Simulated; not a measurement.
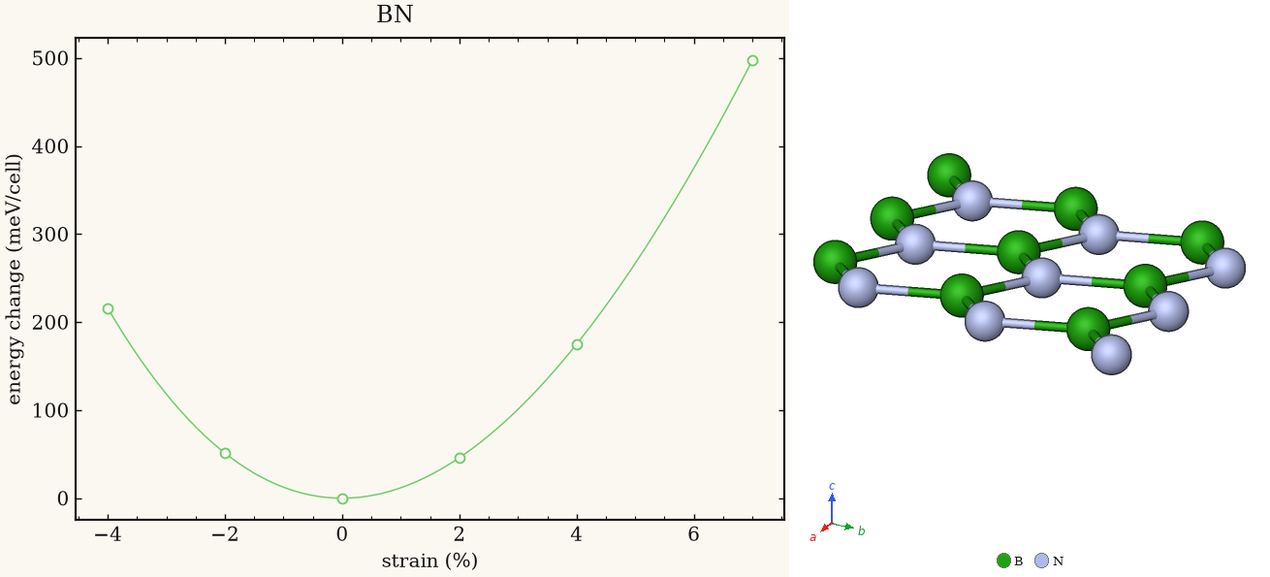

The plot gives the computed energy change against strain for BN (a slab or sheet, periodic in two directions). The slab (repeated in the plane, vacuum cut away) is drawn beside the plot.

Structure:
```
CELL_PARAMETERS angstrom
2.50880 0.00140 0.00000
1.25310 2.17340 0.00000
0.00000 0.00000 26.00000
ATOMIC_POSITIONS crystal
B 0.50000 0.50000 0.50000
N 0.83333 0.83333 0.50000
```

Calculation: a free-standing sheet under strain in its plane, atoms relaxed at each strain, energy counts from the given unstrained cell, the sheet is isolated along c, plane waves with PAW datasets, Γ-centred k mesh. Level: PBE with D3(BJ), no spin polarisation.

wave cutoff 420 eV; k mesh 10×10×1; occupations Gaussian; smearing width 0.02 eV; boundary isolated; strain kind biaxial.

### Is the given structure stable along this path?

Yes: the energy rises on both sides of the starting structure, which is therefore a minimum along this path.

Keep in mind: gap smaller between mesh points; xc potential rough in thin density.

The computed values:

| strain (%) | energy change (meV/cell) |
| --- | --- |
| −4 | 216 |
| −2 | 51 |
| 0 | 0 |
| 2 | 46 |
| 4 | 175 |
| 7 | 498 |

Wall-clock times with 2 atoms in the input: PBE+D3(BJ) relaxation (5 runs), 11 to 14 s each; PBE+D3(BJ) cell relaxation, 23 s. They ran on one thread (processor not recorded). Launch command: `dft run input.yaml --threads 1 --pin off --max-ram 3072MiB --backend cpu --events-out ev --progress --plain --runs-dir out`. This isn't a like-for-like benchmark. The program was a development build.
